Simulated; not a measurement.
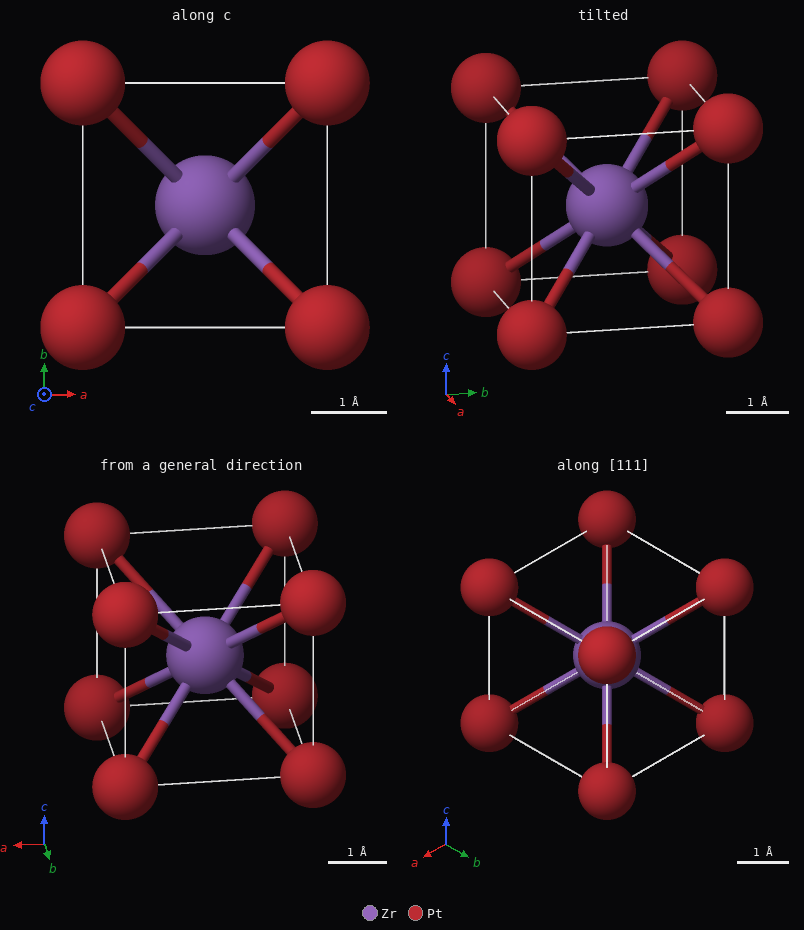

An orthographic ball-and-stick view of the structure, along the c axis, slightly off an axis, from a general direction and along [111]. Atoms at the boundary of the conventional unit cell (the box) are drawn once for each face, edge or corner they touch.

Work out the formula from the picture.

Answer. ZrPt. The cell holds 1 Zr, 1 Pt, counting shared atoms by their share.

State the lattice type.

Answer. Primitive cubic.

Which space group does it belong to?

Answer. Pm-3m (No. 221), with Zr on 1b and Pt on 1a.

Give the prototype.

Answer. Caesium chloride (CsCl, B2) type.

To which atoms is each Zr bonded?

Answer. Each Zr has eight Pt in a cubic arrangement at about 2.9 Å. Some metal-metal contacts may not be counted.

What kind of network do the bonds form?

Answer. The bonds build a three-dimensional framework.

Provenance: a structure as deposited in the Crystallography Open Database. The cell was then strained or its atoms displaced on purpose. A calculation with the program used it as input.

At this level of theory the cell isn't at rest (compressed, at 7 GPa), so its distances can differ from those at equilibrium, the more so the softer the solid.

Cost: the r2SCAN single point behind this (2 atoms in its input) took 19 s of wall time on one thread (processor not recorded). Command: `dft run input.yaml --threads 1 --pin off --max-ram 1331MiB --backend cpu --events-out ev --progress --plain --runs-dir out`. The program was a development build.
